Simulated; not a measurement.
## Electronic structure of ZnSnP$_{2}$ in real space

Input

```
crystal:
  lattice:
    - [4.0039019, 0.0, 0.0]
    - [0.0, 4.0039019, 0.0]
    - [0.0, 0.0, 5.6231777]
  atoms:
    - { symbol: Zn, position: [0.0, 0.0, 0.0] }
    - { symbol: Sn, position: [0.5112390366, 0.5, 0.5] }
    - { symbol: P, position: [0.0, 0.5, 0.22706439] }
    - { symbol: P, position: [0.5, 0.0, 0.77293561] }
basis:
  ecutwfc: 420
kpoints:
  mp_grid: { grid: [10, 10, 6] }
hamiltonian:
  xc: pbesol
scf:
  occupations: { method: gaussian, width: 0.05 }
output:
  forces: true
  stress: true
  eigenvalues: true
  write_density: true
  write_potential: true
  elf: true
  volumetric_format: npy
```

Command:

```sh
dft run input.yaml --threads 1 --pin off --max-ram 1331MiB --backend cpu --events-out ev --progress --plain --runs-dir out
```

Below, planes, directions and counts refer to the conventional cell (a = 4.00 Å, b = 4.00 Å, c = 5.62 Å, α = 90.00°, β = 90.00°, γ = 90.00°).

Space group Pm; a structure from a database of computed crystals, not necessarily the ambient phase; changed on purpose from its base cell (one atom moved); not relaxed (largest force 0.4 eV/Å).

All numbers below come from DFT PBEsol, scalar-relativistic, plane waves, PAW.

Core electrons are frozen (PAW), and the valence fields are smoothed inside the atomic spheres.

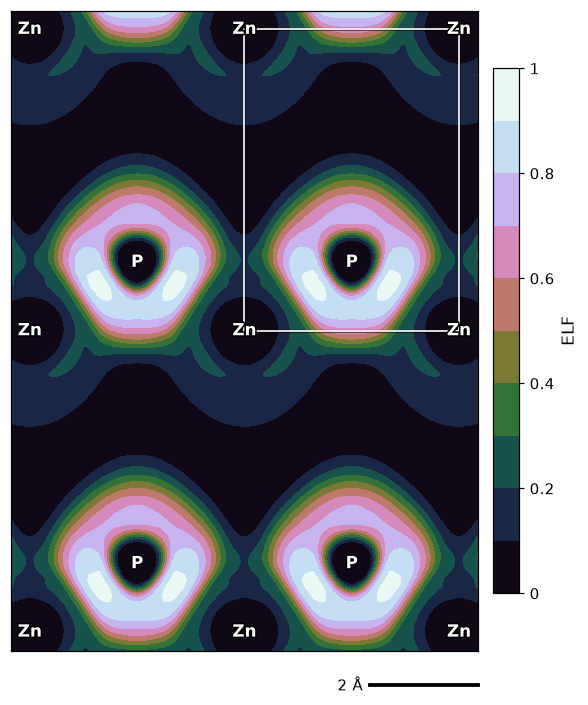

Figure 1. Electron localisation function on the (100) plane of the conventional cell.

### Read the bonding off the picture.

The section cuts through Zn and P sites.
Zn–P (2.37 Å): the ELF peaks at about 0.90 in the valence shell of P, 0.9 Å from its nucleus, and is about 0.65 at the midpoint.

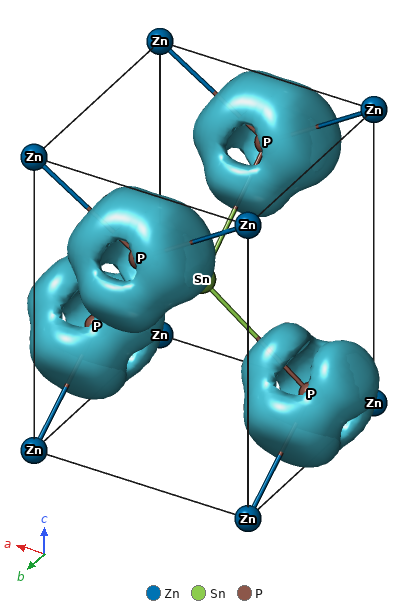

Figure 2. Isosurface of the electron localisation function at 0.75 (cyan), seen at an oblique angle. Core shells and regions of very low density are left out. Sticks mark near contacts.

### What do the ELF domains correspond to?

At this value the surface marks out two regions wrapped around P (the valence shell of each), counted in one cell of 4 atoms. Any copies at cell faces, edges or corners count once. Along the contacts the grid gives the following. Sn–P (2.49 Å): the ELF peaks at about 0.85 in the valence shell of P, 0.9 Å from its nucleus, and is about 0.65 at the midpoint.

### Metal or insulator at this level of theory?

It is gapped, with a Kohn–Sham gap of 0.46 eV at the computed k-points (the band edges may lie off the mesh, which would make the gap smaller).

Timing: the PBEsol single point behind this (4 atoms in its input) needed 1.7 min on one thread (processor not recorded). The program was a development build.
